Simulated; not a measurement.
## What a change does: single-point calculation on CuNi₃

System: CuNi₃ (Cmmm, 4 atoms in the cell).
Method of the first run: DFT PBEsol, scalar-relativistic, plane waves, PAW, spin-polarised.

The structure derives from a Materials Project entry. Text and figures count atoms from 1; the logs count them from 0 in places.

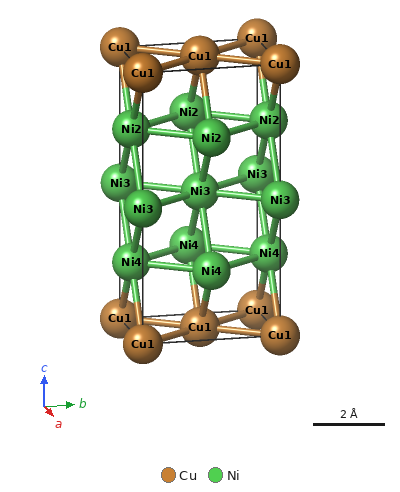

The structure (ball-and-stick view of the cell 2 times as large as that of the calculation, set on its symmetry axes, seen slightly off an axis; atoms are numbered from 1 in the order of the input). Near neighbours in the crystal (not all of them lie inside the picture): Cu has 4 Cu at 2.43 Å and 4 Ni at 2.46 Å; Ni has 2 Cu at 2.46 Å and 6 Ni at 2.39 to 2.43 Å; Ni has 8 Ni at 2.39 to 2.43 Å.

### The input, the first run
```yaml
crystal:
  lattice:
    - [1.395212, -1.987154, 0.0]
    - [1.395212, 1.987154, 0.0]
    - [0.0, 0.0, 7.934886]
  atoms:
    - { symbol: Cu, position: [0.0, 0.0, 0.0] }
    - { symbol: Ni, position: [0.5, 0.5, 0.745314] }
    - { symbol: Ni, position: [0.0, 0.0, 0.5] }
    - { symbol: Ni, position: [0.5, 0.5, 0.254686] }
basis:
  ecutwfc: 420
kpoints:
  mp_grid: { grid: [18, 18, 6] }
hamiltonian:
  xc: pbesol
scf:
  occupations: { method: gaussian, width: 0.1 }
  lower_state_search: "off"
output:
  forces: true
  stress: true
  eigenvalues: true
magnetization:
  spin_polarized: true
  initial_magnetization: 0.0
  spin_locking: { lock_magnetization: hard }
```

Launched with:
```bash
dft run input.yaml --threads 1 --pin off --max-ram 2560MiB --backend cpu --events-out ev --progress --plain --runs-dir out
```

Hardware: 1 thread of Arm Neoverse V2, 24 GiB of memory available, shared host.

### Output, shortened to warnings, some set-up lines, iterations and results (the first run)
```
Warning: output.stress: scf.convergence.dr2_threshold = 1e-7 eV (the SCF's general default) is looser than the 4e-10 eV advised for a printed stress (1e-10 eV for each atom of the cell: 4). What an SCF threshold leaves in a stress goes as its square root, and in the free energy as the threshold itself, and one threshold admits the most on a small cell: of the crystals measured, under no hybrid …
Basis set: ecut = 420 eV, 833 PW (Γ), exchange–correlation on 36×36×108 points (8 copies of the dense FFT grid, shifted against one another)
Symmetry: 8 space group operations
k-points: 364 of 1944
Initial density: superposition of atomic densities (chi_scale 0.1, normalization cell, long waves kept (reshape's long-wave potential 0.02 eV rms))
[...]
SCF iter   1: F=—  HF=-24015.222540 eV  |F-HF|=—  |Δ(HF+E_count)|=         —  Δρ=4.14e-1 (↑4.14e-1 ↓4.14e-1)  dr2=4.04e2  dr2_m=0.00e0  M=0.000 μB ∫|m|=0.000 μB  β_m=0.30  …
SCF iter   2: F=—  HF=-24019.816411 eV  |F-HF|=—  |Δ(HF+E_count)|=    4.59e0  Δρ=2.33e-1 (↑2.33e-1 ↓2.33e-1)  dr2=5.61e1  dr2_m=0.00e0  M=0.000 μB ∫|m|=0.000 μB  β_m=0.25  …
SCF iter   3: F=—  HF=-24005.366636 eV  |F-HF|=—  |Δ(HF+E_count)|=    1.44e1  Δρ=1.03e-1 (↑1.03e-1 ↓1.03e-1)  dr2=1.01e1  dr2_m=0.00e0  M=0.000 μB ∫|m|=0.000 μB  β_m=0.45  …
SCF iter   4: F=—  HF=-24003.440385 eV  |F-HF|=—  |Δ(HF+E_count)|=    1.93e0  Δρ=4.48e-2 (↑4.48e-2 ↓4.48e-2)  dr2=6.06e0  dr2_m=0.00e0  M=0.000 μB ∫|m|=0.000 μB  β_m=0.37  …
SCF iter   5: F=—  HF=-24003.384607 eV  |F-HF|=—  |Δ(HF+E_count)|=   5.58e-2  Δρ=4.63e-2 (↑4.63e-2 ↓4.63e-2)  dr2=3.36e0  dr2_m=0.00e0  M=0.000 μB ∫|m|=0.000 μB  β_m=0.28  …
[... 10 lines ...]
SCF iter  16: F=—  HF=-24003.257250 eV  |F-HF|=—  |Δ(HF+E_count)|=   9.31e-8  Δρ=1.50e-5 (↑1.50e-5 ↓1.50e-5)  dr2=4.40e-7  dr2_m=0.00e0  M=0.000 μB ∫|m|=0.000 μB  β_m=0.65  …
SCF iter  17: F=—  HF=-24003.257250 eV  |F-HF|=—  |Δ(HF+E_count)|=   1.39e-8  Δρ=9.48e-6 (↑9.48e-6 ↓9.48e-6)  dr2=1.36e-7  dr2_m=0.00e0  M=0.000 μB ∫|m|=0.000 μB  β_m=0.51  …
SCF iter  18: F=-24003.257250 eV  HF=-24003.257250 eV  |F-HF|=4.53e-8  |Δ(HF+E_count)|=   6.81e-9  Δρ=5.07e-6 (↑5.07e-6 ↓5.07e-6)  dr2=4.79e-8  dr2_m=0.00e0  M=0.000 μB …
SCF iter  19: F=-24003.257250 eV  HF=-24003.257250 eV  |F-HF|=1.31e-9  |Δ(HF+E_count)|=   1.37e-9  Δρ=8.53e-7 (↑8.53e-7 ↓8.53e-7)  dr2=1.38e-9  dr2_m=0.00e0  M=0.000 μB …
SCF 1 converged in 19 iterations: F = -24003.257250 eV  dr2 = 1.38e-9
SCF converged after 19 iterations
Stability checked in part: among states of this total moment the steps that led to this state did not find it unstable. No probe was made; neither looks for a lower state of another moment (fixed_total_moment; see scf.lower_state_search)
an eigenvalue changed by more than its tolerance at an iteration that met the thresholds in force, so the SCF went on 1 time: the last check found none over its tolerance
Magnetization: 0.0000 μB (36.5000 up, 36.5000 down)
Absolute magnetization: 0.0000 μB (∫|ρ↑−ρ↓|)
Spin contamination: 0.0000 ħ² per cell (⟨S²⟩ above its minimum at these occupations)
Per-site moments (μB) at R_I (Å): [(0.0, 1.00156813969822), (0.0, 0.9879034092115169), (0.0, 0.9879034092115168), (0.0, 0.9879034092115168)]
Free energy (F): -24003.257250 eV
Harris-Foulkes:  -24003.257250 eV  (|F-HF|=1.31e-9)
Internal energy: -24003.220688 eV  (E = F + TS)
E sigma→0 (E₀):  -24003.238969 eV
Entropy (-TS):   -0.036562 eV (-9.140 meV/atom)
Fermi energy:    17.603667 (↑ 17.603667, ↓ 17.603667) eV
--- Per-component energies (eV) ---
  E_band       = -1200.274146
  E_kinetic    = 1148.966525
  E_local      = -14295.246446  (includes V_loc(G=0)·N_el)
  E_nonlocal   = 2303.462513
  E_hartree    = 6053.949667
  E_xc         = -342.228789
  E_vxc        = -443.070865  (∫ρ·V_xc dr)
  E_paw        = -6412.475946  (= ΣΔE_a)
  E_vpaw       = -2022.288372  (= ΣTr[D̂ρ^β])
  E_aug_tail   = 0.001759  (compensation charges beyond the density's cutoff)
  E_ewald      = -12460.448040
  E_core_change = 0.798069  (= ΣΔE_core)
  E_smearing   = -0.036562  (= −TS)
  E_closure    = -0.000000  (closes the sum)
  Σ components = -24003.257250   (vs F -24003.257250, Δ=0.00e0)
--- Forces (eV/Å), atoms counted from 1 ---
  atom   1  Cu    -0.00000000     0.00000000     0.00000000
  atom   2  Ni     0.00000000    -0.00000000     0.02841649
  atom   3  Ni    -0.00000000     0.00000000     0.00000000
  atom   4  Ni     0.00000000     0.00000000    -0.02841649
  max |Σ_I F_I| component: 3.47e-18 eV/Å
--- Stress (GPa, compression-positive) ---
       -7.500567       0.000000      -0.000000
        0.000000      -7.450375      -0.000000
       -0.000000      -0.000000      -6.136018
  P = ⅓ Tr σ = -7.0290 GPa (-70.290 kbar)
```

For the second run the input was changed thus:
```diff
-  initial_magnetization: 0.0
+  initial_magnetization: 3.38
```

Predict how the results change.

The total moment is fixed by the input in the first run and the second run, so the state need not be the lowest. With the same functional and potentials, the second run lies 137.0 meV per atom higher. The net moment of the cell goes from 0.00 to 3.38 μB. The pressure goes from −7.03 to −1.75 GPa. The SCF takes 20 iterations against 19. On the same kind of shared host the second run took about 2 times as long.

### Output, shortened to warnings, some set-up lines, iterations and results (the second run)
```
Warning: output.stress: scf.convergence.dr2_threshold = 1e-7 eV (the SCF's general default) is looser than the 4e-10 eV advised for a printed stress (1e-10 eV for each atom of the cell: 4). What an SCF threshold leaves in a stress goes as its square root, and in the free energy as the threshold itself, and one threshold admits the most on a small cell: of the crystals measured, under no hybrid …
Basis set: ecut = 420 eV, 833 PW (Γ), exchange–correlation on 36×36×108 points (8 copies of the dense FFT grid, shifted against one another)
Symmetry: 8 space group operations
k-points: 364 of 1944
Initial density: superposition of atomic densities (chi_scale 0.1, normalization cell)
[...]
SCF iter   1: F=—  HF=-24015.003230 eV  |F-HF|=—  |Δ(HF+E_count)|=         —  Δρ=5.39e-1 (↑2.42e-1 ↓5.39e-1)  dr2=3.69e2  dr2_m=9.16e0  M=3.380 μB ∫|m|=3.380 μB  β_m=0.30  …
SCF iter   2: F=—  HF=-24016.623899 eV  |F-HF|=—  |Δ(HF+E_count)|=    1.62e0  Δρ=3.35e-1 (↑1.12e-1 ↓3.35e-1)  dr2=5.11e1  dr2_m=5.56e0  M=3.380 μB ∫|m|=3.380 μB  β_m=0.25  …
SCF iter   3: F=—  HF=-24004.200313 eV  |F-HF|=—  |Δ(HF+E_count)|=    1.24e1  Δρ=1.84e-1 (↑2.80e-2 ↓1.84e-1)  dr2=8.81e0  dr2_m=3.18e0  M=3.380 μB ∫|m|=3.380 μB  β_m=0.62  …
SCF iter   4: F=—  HF=-24003.552209 eV  |F-HF|=—  |Δ(HF+E_count)|=   6.48e-1  Δρ=2.09e-1 (↑4.53e-2 ↓2.09e-1)  dr2=2.52e1  dr2_m=3.31e0  M=3.380 μB ∫|m|=3.380 μB  β_m=0.51  …
SCF iter   5: F=—  HF=-24003.691330 eV  |F-HF|=—  |Δ(HF+E_count)|=   1.39e-1  Δρ=1.83e-1 (↑4.29e-2 ↓1.83e-1)  dr2=2.15e1  dr2_m=2.28e0  M=3.380 μB ∫|m|=3.380 μB  β_m=0.37  …
[... 11 lines ...]
SCF iter  17: F=—  HF=-24002.709435 eV  |F-HF|=—  |Δ(HF+E_count)|=   1.44e-7  Δρ=4.45e-5 (↑1.54e-5 ↓4.45e-5)  dr2=2.00e-6  dr2_m=9.49e-8  M=3.380 μB ∫|m|=3.381 μB  β_m=0.89  …
SCF iter  18: F=—  HF=-24002.709435 eV  |F-HF|=—  |Δ(HF+E_count)|=   9.65e-8  Δρ=2.30e-5 (↑3.19e-6 ↓2.30e-5)  dr2=3.40e-7  dr2_m=4.38e-8  M=3.380 μB ∫|m|=3.381 μB  β_m=0.72  …
SCF iter  19: F=—  HF=-24002.709435 eV  |F-HF|=—  |Δ(HF+E_count)|=   1.14e-9  Δρ=1.72e-5 (↑2.67e-6 ↓1.72e-5)  dr2=2.13e-7  dr2_m=2.34e-8  M=3.380 μB ∫|m|=3.381 μB  β_m=0.49  …
SCF iter  20: F=-24002.709435 eV  HF=-24002.709435 eV  |F-HF|=1.66e-8  |Δ(HF+E_count)|=   4.91e-9  Δρ=4.58e-6 (↑9.28e-7 ↓4.58e-6)  dr2=1.68e-8  dr2_m=1.57e-9  M=3.380 μB …
SCF 1 converged in 20 iterations: F = -24002.709435 eV  dr2 = 1.68e-8
SCF converged after 20 iterations
Stability checked in part: among states of this total moment the steps that led to this state did not find it unstable. No probe was made; neither looks for a lower state of another moment (fixed_total_moment; see scf.lower_state_search)
Magnetization: 3.3800 μB (38.1900 up, 34.8100 down)
Absolute magnetization: 3.3814 μB (∫|ρ↑−ρ↓|, with the PAW one-centre terms)
Spin contamination: 0.0178 ħ² per cell (⟨S²⟩ above its minimum at these occupations)
Per-site moments (μB) at R_I (Å): [(0.18083611619985585, 1.00156813969822), (1.020163821922234, 0.9879034092115169), (1.054860244967393, 0.9879034092115168), (1.0201638219222338, 0.9879034092115168)]
Free energy (F): -24002.709435 eV
Harris-Foulkes:  -24002.709435 eV  (|F-HF|=1.66e-8)
Internal energy: -24002.673384 eV  (E = F + TS)
E sigma→0 (E₀):  -24002.691409 eV
Entropy (-TS):   -0.036051 eV (-9.013 meV/atom)
Fermi energy:    18.158419 (↑ 18.806053, ↓ 17.510785) eV
--- Per-component energies (eV) ---
  E_band       = -1210.771568
  E_kinetic    = 1144.871455
  E_local      = -14273.382893  (includes V_loc(G=0)·N_el)
  E_nonlocal   = 2297.207346
  E_hartree    = 6036.725082
  E_xc         = -342.598754
  E_vxc        = -443.558656  (∫ρ·V_xc dr)
  E_paw        = -6405.847437  (= ΣΔE_a)
  E_vpaw       = -2009.361596  (= ΣTr[D̂ρ^β])
  E_aug_tail   = 0.001788  (compensation charges beyond the density's cutoff)
  E_ewald      = -12460.448040
  E_core_change = 0.798069  (= ΣΔE_core)
  E_smearing   = -0.036051  (= −TS)
  E_closure    = -0.000000  (closes the sum)
  Σ components = -24002.709435   (vs F -24002.709435, Δ=0.00e0)
--- Forces (eV/Å), atoms counted from 1 ---
  atom   1  Cu     0.00000000     0.00000000     0.00000000
  atom   2  Ni     0.00000000    -0.00000000    -0.02383512
  atom   3  Ni    -0.00000000     0.00000000     0.00000000
  atom   4  Ni     0.00000000     0.00000000     0.02383512
  max |Σ_I F_I| component: 9.86e-32 eV/Å
--- Stress (GPa, compression-positive) ---
       -3.211906       0.000000      -0.000000
        0.000000      -1.652863       0.000000
       -0.000000       0.000000      -0.390168
  P = ⅓ Tr σ = -1.7516 GPa (-17.516 kbar)
```

### The two runs side by side

```tsv
quantity	the first run	the second run
outcome	converged	converged
free energy per atom (eV)	−6000.8143	−6000.6774
energy per atom, smearing taken to zero (eV)	−6000.8097	−6000.6729
gap on the mesh (eV)	0.00	0.00
net moment of the cell (μB)	0.00	3.38
absolute moment of the cell (μB)	0.00	3.38
pressure (GPa)	−7.03	−1.75
largest force (eV/Å)	0.028	0.024
SCF iterations	19	20
irreducible k-points	364	364
plane waves at Γ	833	833
wall time (shared host)	67 s	2.2 min
```

For both runs: Warnings: the SCF threshold is looser than advised for the printed stress. For the first run: The cell is under a tension of 7.0 GPa at this level, so it is not at its volume of zero pressure.
